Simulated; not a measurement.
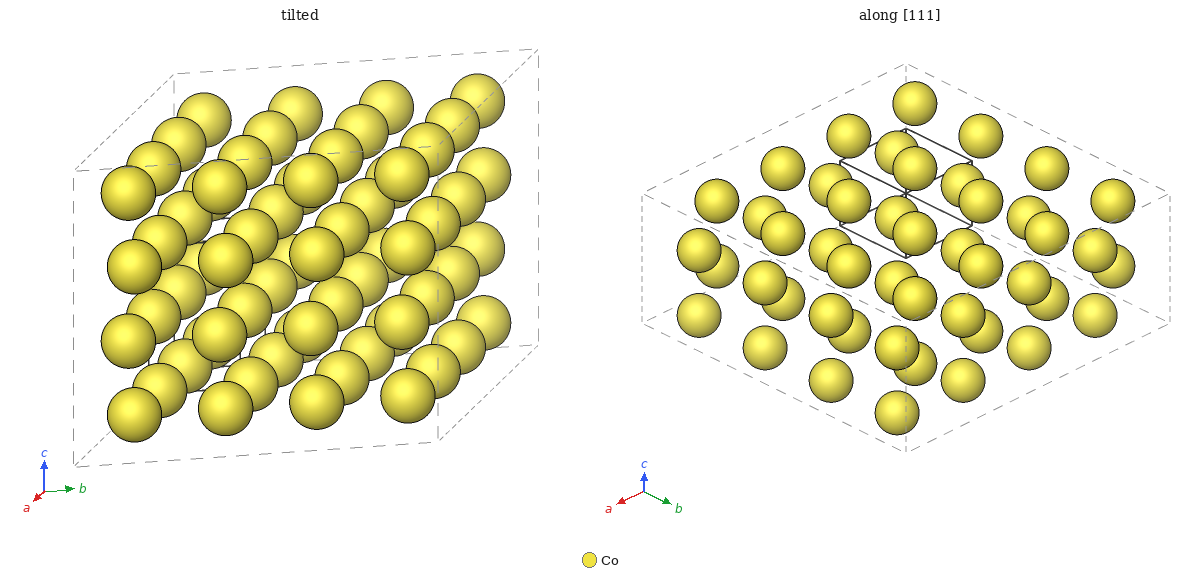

Structure drawing (spheres-only), viewed slightly off an axis and along [111]. The solid box is one conventional unit cell, and 4×4×2 cells are shown. Cell: a = 2.473 Å, b = 2.473 Å, c = 4.035 Å, α = 90.00°, β = 90.00°, γ = 120.00°.

State composition, symmetry and coordination.

The element is cobalt. Space group: P-1 (No. 2). Lattice: primitive triclinic. The cell holds two atoms. Co bonds to one Co at about 2.0 Å. Some metal-metal contacts may not be counted.

Provenance: a structure listed in the Materials Project. The cell was then strained or its atoms displaced on purpose. It was set up as input for a calculation with the program.

Time and hardware: the r2SCAN single point behind this was stopped at its time limit after 1.9 min of wall time on one thread of Arm Neoverse V2. Shared host; development build.
